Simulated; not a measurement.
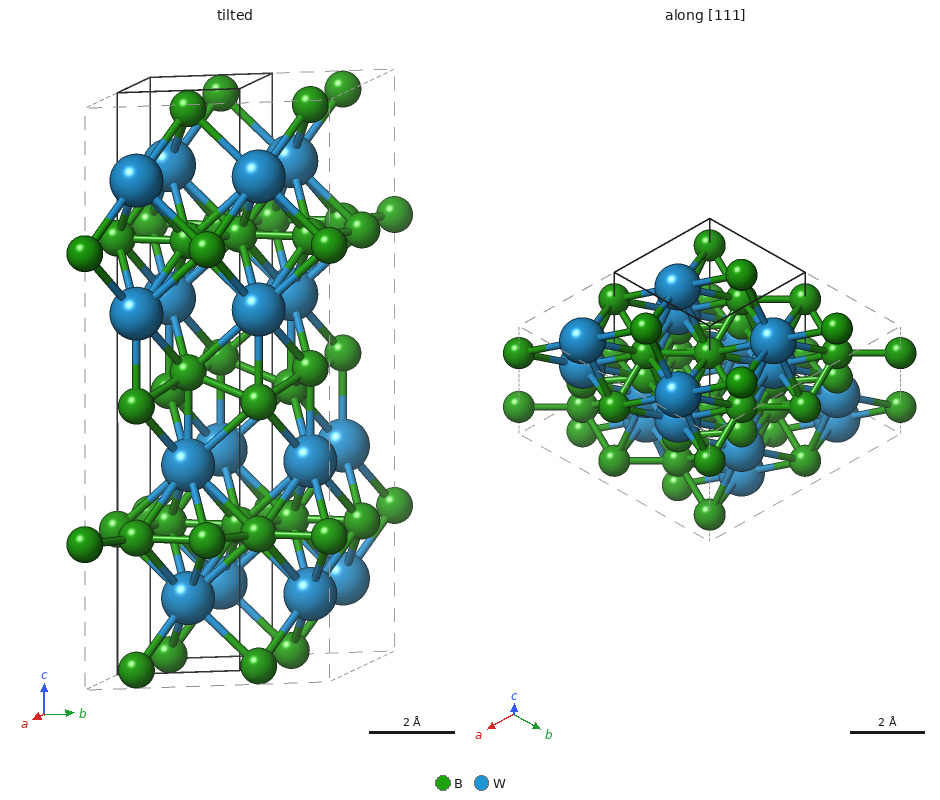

Drawn in the ball-and-stick manner and seen slightly off an axis and along [111]. The picture spans 2×2×1 cells, one conventional unit cell being drawn with solid lines. Cell: a = 3.012 Å, b = 3.012 Å, c = 13.955 Å, α = 90.00°, β = 90.00°, γ = 120.00°.

The stoichiometry is B2W. The lattice is primitive hexagonal and the space group P6_3/mmc (No. 194). Counting shared atoms by their share gives 8 B, 4 W, or 12 atoms. W is linked to ten B at about 2.2 to 2.4 Å. B takes three kinds of site: 4f with four W and three B (about 2.2 to 2.3 Å to W, 1.9 Å to B); 2d with six W and three B (about 2.4 Å to W, 1.7 Å to B); 2b with six W and three B (about 2.4 Å to W, 1.7 Å to B). Not all metal-metal contacts are counted. The bonds build a three-dimensional framework.

The structure was taken from a structure as deposited in the Crystallography Open Database, scaled to 102.5 % of the listed volume. The geometry was optimised with DFT, PAW plane waves, r2SCAN.

Timing: the run behind this (12 atoms in its input) took 4.6 min of wall time on 2 threads of Arm Neoverse N1, with a peak memory of 0.75 GiB. The host was shared with other jobs. The program was a development build.
